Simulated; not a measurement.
## ScAl: geometry relaxation (part 2 of 2)

Continued. System: ScAl (Pm-3m, 2 atoms in the cell). Method: DFT r2SCAN, scalar-relativistic, plane waves, PAW, no spin polarisation; cutoff 500 eV, 12×12×12 k-mesh, Fermi–Dirac smearing of 0.15 eV. The structure derives from a Materials Project entry. It belongs to a series of runs on one base structure; here: relaxed under r2SCAN.

Geometry of the input (Å; fractional positions):
```
3.3479  0.0000  0.0000
0.0000  3.3479  0.0000
0.0000  0.0000  3.3479
Sc 0.5000  0.5000  0.5000
Al 0.0000  0.0000  0.0000
```

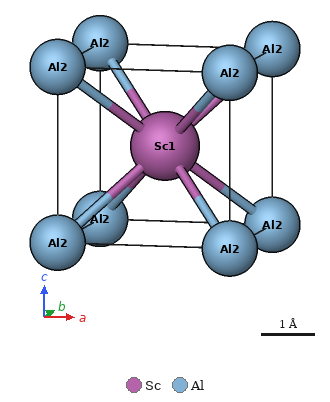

The geometry at step 1 of the log (ball-and-stick view of the cell of the calculation, seen slightly off an axis; atoms are numbered from 1 in the order of the input).

What the program printed, continued
```
relax step   2: F+E_penalty+E_count = -2681.99187340 eV  Δ(F+E_penalty+E_count) = -1.151e-3 eV  max|allowed force component| = 1.298e-29 eV/Å  Δτ_max = 0.0000 Å  P = -1.398 GPa  Ω = 39.063 Å³  energy of the carried Pulay correction = -5.966e-4 eV  (5 SCF iters, dr2 threshold 2.00e-7 eV, accepted)
Crystal: 2 atoms, lattice volume = 38.390 Å³
iter 1 solved again at ethr=5.40e-7 eV; its pass at ethr=3.10e-3 eV (dr2=7.55e-5 eV) is discarded
SCF iter   1: F=—  HF=-2681.990968 eV  |F-HF|=—  |Δ(HF+E_count)|=         —  Δρ=4.01e-4  dr2=8.46e-5  dr2_τ=2.01e-3  ethr=5.40e-7  ⟨swp⟩=2.0  Hψ=6562  notcnv=0
preconditioner: auto → none  [metal: Δε(μ)=0.063 eV  Ē_g=5.350 eV  σ=0.150 eV  W_gap=0.10  n_scr=6 (ndim 8)  ℏωp=14.7 eV  f_vac=0.000  D(μ)=0.88/eV (n_scr^D=6)]
SCF iter   2: F=—  HF=-2681.995215 eV  |F-HF|=—  |Δ(HF+E_count)|=   4.25e-3  Δρ=2.50e-4  dr2=2.69e-5  dr2_τ=5.40e-7  ethr=5.40e-7  ⟨swp⟩=2.0  Hψ=1633  notcnv=0
SCF iter   3: F=—  HF=-2681.995213 eV  |F-HF|=—  |Δ(HF+E_count)|=   1.48e-6  Δρ=1.30e-4  dr2=6.22e-6  dr2_τ=4.12e-7  ethr=1.92e-7  ⟨swp⟩=2.2  Hψ=1218  notcnv=0
SCF iter   4: F=—  HF=-2681.995213 eV  |F-HF|=—  |Δ(HF+E_count)|=   3.25e-7  Δρ=4.55e-5  dr2=6.59e-7  dr2_τ=1.32e-7  ethr=4.45e-8  ⟨swp⟩=2.2  Hψ=1484  notcnv=0
SCF iter   5: F=-2681.995213 eV  HF=-2681.995213 eV  |F-HF|=8.37e-9  |Δ(HF+E_count)|=   2.32e-7  Δρ=8.15e-6  dr2=2.18e-8  dr2_τ=4.10e-10  ethr=1.43e-9  ⟨swp⟩=8.0  Hψ=5964  notcnv=0
SCF 3 converged in 5 iterations: F = -2681.995213 eV  dr2 = 2.18e-8
relax step   3: F+E_penalty+E_count = -2681.99521289 eV  Δ(F+E_penalty+E_count) = -3.339e-3 eV  max|allowed force component| = 3.702e-30 eV/Å  Δτ_max = 0.0000 Å  P = -0.049 GPa  Ω = 38.390 Å³  energy of the carried Pulay correction = -3.387e-4 eV  (5 SCF iters, dr2 threshold 2.00e-7 eV, accepted)
Crystal: 2 atoms, lattice volume = 38.367 Å³
iter 1 solved again at ethr=1.20e-9 eV; its pass at ethr=3.10e-3 eV (dr2=1.68e-7 eV) is discarded
SCF iter   1: F=—  HF=-2681.995221 eV  |F-HF|=—  |Δ(HF+E_count)|=         —  Δρ=1.85e-5  dr2=1.72e-7  dr2_τ=2.42e-6  ethr=1.20e-9  ⟨swp⟩=2.0  Hψ=6229  notcnv=0
preconditioner: auto → none  [metal: Δε(μ)=0.062 eV  Ē_g=5.354 eV  σ=0.150 eV  W_gap=0.10  n_scr=6 (ndim 8)  ℏωp=14.7 eV  f_vac=0.000  D(μ)=0.88/eV (n_scr^D=6)]
SCF iter   2: F=—  HF=-2681.995225 eV  |F-HF|=—  |Δ(HF+E_count)|=   4.69e-6  Δρ=9.24e-6  dr2=3.07e-8  dr2_τ=2.10e-9  ethr=1.20e-9  ⟨swp⟩=2.0  Hψ=1581  notcnv=0
SCF iter   3: F=—  HF=-2681.995225 eV  |F-HF|=—  |Δ(HF+E_count)|=   1.61e-9  Δρ=4.58e-6  dr2=7.76e-9  dr2_τ=4.20e-10  ethr=4.36e-11  ⟨swp⟩=6.0  Hψ=4148  notcnv=0
SCF iter   4: F=-2681.995225 eV  HF=-2681.995225 eV  |F-HF|=1.81e-10  |Δ(HF+E_count)|=   1.19e-9  Δρ=1.19e-6  dr2=4.23e-10  dr2_τ=1.18e-10  ethr=4.36e-11  ⟨swp⟩=5.9  Hψ=4021  notcnv=0
SCF 4 converged in 4 iterations: F = -2681.995225 eV  dr2 = 4.23e-10
relax step   4: F+E_penalty+E_count = -2681.99522544 eV  Δ(F+E_penalty+E_count) = -1.255e-5 eV  max|allowed force component| = 2.087e-30 eV/Å  Δτ_max = 0.0000 Å  P = -0.001 GPa  Ω = 38.367 Å³  energy of the carried Pulay correction = -3.298e-4 eV  (4 SCF iters, dr2 threshold 6.11e-9 eV, accepted)
Initial wavefunctions: pseudopotential atomic-orbital guess (no wavefunctions were taken with the density)
iter 1 solved again at ethr=9.63e-10 eV; its pass at ethr=3.10e-3 eV (dr2=1.35e-7 eV) is discarded
SCF iter   1: F=—  HF=-2681.995568 eV  |F-HF|=—  |Δ(HF+E_count)|=         —  Δρ=5.37e-5  dr2=1.22e-7  dr2_τ=1.24e-6  ethr=9.63e-10  ⟨swp⟩=3.0  Hψ=8079  notcnv=0
SCF iter   2: F=—  HF=-2681.995568 eV  |F-HF|=—  |Δ(HF+E_count)|=   2.61e-7  Δρ=2.67e-5  dr2=3.06e-8  dr2_τ=4.88e-8  ethr=8.75e-10  ⟨swp⟩=2.0  Hψ=1519  notcnv=0
SCF iter   3: F=—  HF=-2681.995568 eV  |F-HF|=—  |Δ(HF+E_count)|=   5.79e-8  Δρ=4.44e-6  dr2=9.99e-9  dr2_τ=6.38e-10  ethr=2.18e-10  ⟨swp⟩=3.0  Hψ=1728  notcnv=0
SCF iter   4: F=—  HF=-2681.995568 eV  |F-HF|=—  |Δ(HF+E_count)|=   2.48e-9  Δρ=8.41e-7  dr2=6.81e-11  dr2_τ=6.85e-11  ethr=7.14e-11  ⟨swp⟩=2.8  Hψ=1645  notcnv=0
SCF iter   5: F=—  HF=-2681.995568 eV  |F-HF|=—  |Δ(HF+E_count)|=  9.87e-11  Δρ=8.15e-8  dr2=1.68e-12  dr2_τ=1.44e-12  ethr=4.86e-13 (applied; sched 1.00e-12)  ⟨swp⟩=2.0  Hψ=1606  notcnv=0
SCF iter   6: F=-2681.995568 eV  HF=-2681.995568 eV  |F-HF|=0.00e0  |Δ(HF+E_count)|=  2.73e-12  Δρ=1.86e-8  dr2=3.65e-14  dr2_τ=3.07e-14  ethr=1.00e-12  ⟨swp⟩=4.0  Hψ=3109  notcnv=0
SCF 5 converged in 6 iterations: F = -2681.995568 eV  dr2 = 3.65e-14
relax step   5: F+E_penalty+E_count = -2681.99556811 eV  Δ(F+E_penalty+E_count) = -3.427e-4 eV  max|allowed force component| = 3.114e-30 eV/Å  Δτ_max = 0.0000 Å  P = +0.002 GPa  Ω = 38.367 Å³  stress off target by 2.47e-3 GPa  SCF on the basis re-selected at this cell (its energy is not comparable with the rows above)  (6 SCF iters)
basis re-selected at this cell: Δ(F+E_penalty+E_count) = -3.427e-4 eV, ΔP = +0.003 GPa vs the last step (what re-selecting the basis moved, of the pressure what is left beyond the Pulay correction that the steps carried, after the strain that the cell walked since its last selection, with what the two solves' SCF thresholds leave and, on support functions, any second-order correction that the steps lacked; it is no measure of the basis error at this ecutwfc). This SCF's stress stands 2.47e-3 GPa from its target on what of the cell is left free (relax.cell.stress_tol is 1.00e-2 GPa) and its largest allowed force component is 3.11e-30 eV/Å (relax.f_tol is 1.00e-3 eV/Å): within both
SCF converged after 6 iterations
Free energy (F): -2681.995568 eV
Harris-Foulkes:  -2681.995568 eV  (|F-HF|=0.00e0)
Internal energy: -2681.926538 eV  (E = F + TS)
E sigma→0 (E₀):  -2681.961053 eV
Entropy (-TS):   -0.069030 eV (-34.515 meV/atom)
Fermi energy:    9.678550 eV
--- Per-component energies (eV) ---
  E_band       = -163.357424
  E_kinetic    = 284.892422
  E_local      = -914.306712  (includes V_loc(G=0)·N_el)
  E_nonlocal   = 91.792097
  E_hartree    = 331.241249
  E_xc         = -137.414238
  E_vxc        = -173.244659  (∫ρ·V_xc dr)
  E_paw        = -1437.471244  (= ΣΔE_a)
  E_vpaw       = -125.382164  (= ΣTr[D̂ρ^β])
  E_aug_tail   = 0.000004  (compensation charges beyond the density's cutoff)
  E_vtau       = 10.409089  (kinetic-family band-sum trace: ∫τ·v_τ [+ j·A + Jᵃ·Aᵃ] dr)
  E_ewald      = -900.361515
  E_core_change = -0.298600  (= ΣΔE_core)
  E_smearing   = -0.069030  (= −TS)
  E_closure    = -0.000000  (closes the sum)
  Σ components = -2681.995568   (vs F -2681.995568, Δ=0.00e0)
--- Forces (eV/Å), atoms counted from 1 ---
  atom   1  Sc    -0.00000000     0.00000000    -0.00000000
  atom   2  Al    -0.00000000     0.00000000     0.00000000
  max |Σ_I F_I| component: 6.39e-30 eV/Å
--- Stress (GPa, compression-positive) ---
        0.002472      -0.000000      -0.000000
       -0.000000       0.002472       0.000000
       -0.000000       0.000000       0.002472
  P = ⅓ Tr σ = 0.0025 GPa (0.025 kbar)
--- Band table (eV; the first three rows and the last of 84) ---
  k-point 0: bands = ["-41.9464", "-19.5391", "-19.5391", "-19.5391", "0.6624", "8.9885", "8.9885", "12.6316", "12.6316", "12.6316", "13.5447"]
  k-point 1: bands = ["-41.9454", "-19.5518", "-19.5380", "-19.5380", "0.7666", "8.8660", "9.0435", "12.2640", "12.2640", "12.6469", "13.2734"]
  k-point 2: bands = ["-41.9427", "-19.5860", "-19.5350", "-19.5350", "1.0750", "8.4168", "9.2014", "11.7190", "11.7190", "12.6893", "12.8961"]
  k-point 83: bands = ["-41.9025", "-19.6717", "-19.6717", "-19.6717", "6.9488", "6.9488", "6.9488", "9.3718", "12.5844", "12.5844", "12.5844"]
--- Relaxed structure (4 steps of the walk, 4 accepted, 1 SCFs on fresh bases) ---
  F+E_penalty+E_count = -2681.99556811 eV   max|allowed force component| = 3.114e-30 eV/Å   (the final SCF, on the basis selected at the relaxed cell)
  cell:  # Å, volume = 38.3673 Å³
    - [3.3727737116235605, -2.0061770254033713e-35, 8.385819966186088e-34]
    - [2.3672888899759775e-34, 3.3727737116235605, -1.2839532962581572e-34]
    - [9.669773262444244e-34, 6.419766481290786e-35, 3.3727737116235605]
  atoms:
    - { symbol: Sc, position: [0.5, 0.5, 0.5] }
    - { symbol: Al, position: [4.985645369922073e-34, -1.1505335469050836e-34, 7.670223646032583e-35] }
```

Trajectory as extended XYZ (Å, eV, eV/Å), 5 frames, from step=1 to step=5
```
2
Lattice="3.3479 0.0000 0.0000 0.0000 3.3479 0.0000 0.0000 0.0000 3.3479" Properties=species:S:1:pos:R:3:forces:R:3 step=1 energy=-2681.99072 pressure_GPa=1.87
Sc    1.6739    1.6739    1.6739    0.0000   0.0000   0.0000
Al    0.0000    0.0000    0.0000    0.0000   0.0000   0.0000
2
Lattice="3.3930 0.0000 0.0000 0.0000 3.3930 0.0000 0.0000 0.0000 3.3930" Properties=species:S:1:pos:R:3:forces:R:3 step=2 energy=-2681.99187 pressure_GPa=-1.40
Sc    1.6965    1.6965    1.6965    0.0000   0.0000   0.0000
Al    0.0000    0.0000    0.0000    0.0000   0.0000   0.0000
2
Lattice="3.3735 0.0000 0.0000 0.0000 3.3735 0.0000 0.0000 0.0000 3.3735" Properties=species:S:1:pos:R:3:forces:R:3 step=3 energy=-2681.99521 pressure_GPa=-0.05
Sc    1.6867    1.6867    1.6867    0.0000   0.0000   0.0000
Al    0.0000    0.0000    0.0000    0.0000   0.0000   0.0000
2
Lattice="3.3728 0.0000 0.0000 0.0000 3.3728 0.0000 0.0000 0.0000 3.3728" Properties=species:S:1:pos:R:3:forces:R:3 step=4 energy=-2681.99523 pressure_GPa=-0.00
Sc    1.6864    1.6864    1.6864    0.0000   0.0000   0.0000
Al    0.0000    0.0000    0.0000    0.0000   0.0000   0.0000
2
Lattice="3.3728 0.0000 0.0000 0.0000 3.3728 0.0000 0.0000 0.0000 3.3728" Properties=species:S:1:pos:R:3:forces:R:3 step=5 energy=-2681.99557 pressure_GPa=0.00
Sc    1.6864    1.6864    1.6864    0.0000   0.0000   0.0000
Al    0.0000    0.0000    0.0000    0.0000   0.0000   0.0000
```

Results in brief

- outcome: converged
- space group (tolerance 0.01 Å): Pm-3m (221)
- electrons treated: 14
- free energy: −2681.9956 eV
- Fermi energy: 9.679 eV
- gap on the k-point mesh: none (metallic)
- pressure: 0.00 GPa
- final volume: 38.37 Å³
- largest force (length of the vector) at the end: under 0.001 eV/Å
- final cell: a = 3.373 Å, b = 3.373 Å, c = 3.373 Å, α = 90.00°, β = 90.00°, γ = 90.00°
- hardware: 1 thread of Intel Xeon @ 2.50GHz (Skylake/Cascade Lake), 192 GiB of memory available, shared host
- wall time: 38 s
- peak memory: 0.48 GiB

Remarks

Results are sensitive to the k-point mesh.
